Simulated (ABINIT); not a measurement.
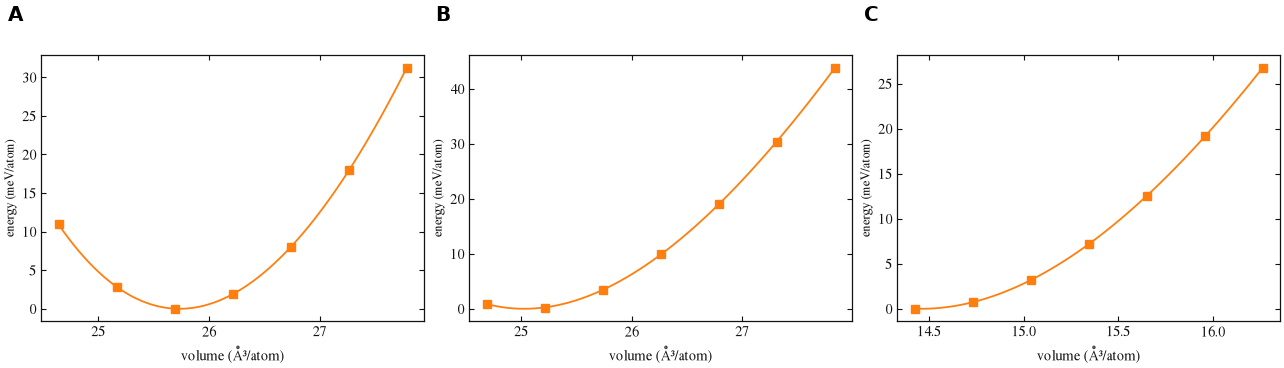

Each panel shows the energy against volume for one of these solids: Li₂S, Fm-3m (No. 225); MgTe, Fm-3m (No. 225); Sb, Im-3m (No. 229).

Method: plane-wave DFT, no spin polarisation; energies at scaled volumes of the given cell, shape and fractions fixed, counted from the fit's minimum, third-order Birch-Murnaghan fit (ABINIT 10.8.3). Level: LDA.

**Match the panels to the solids.**

A is Sb (energy from 0.02 meV/atom to 31.26 meV/atom, V0 25.73 Å³/atom, B0 70 GPa); B is MgTe (energy from 0.19 meV/atom to 43.87 meV/atom, V0 25.03 Å³/atom, B0 58.6 GPa); C is Li₂S (energy from 0.01 meV/atom to 26.78 meV/atom, V0 14.46 Å³/atom, B0 47.5 GPa).

For Li₂S, limits of the calculation: the fit and the printed pressures may not fully agree, or the minimum may lie near the end of the range; pressures at fixed basis lie under the slope of the energies.

For MgTe, limits of the calculation: pressures at fixed basis lie under the slope of the energies.

For Sb, limits of the calculation: pressures at fixed basis lie under the slope of the energies.

Time and hardware: 3 timed runs behind this (LDA equation of state) took 22 to 61 s of wall time each, on 1 to 4 threads or MPI ranks of Arm Neoverse V1 or Arm Neoverse V2. Launch command of the longest: `abinit run.abi > log 2>&1`. The hosts were shared with other jobs, which can slow a run.
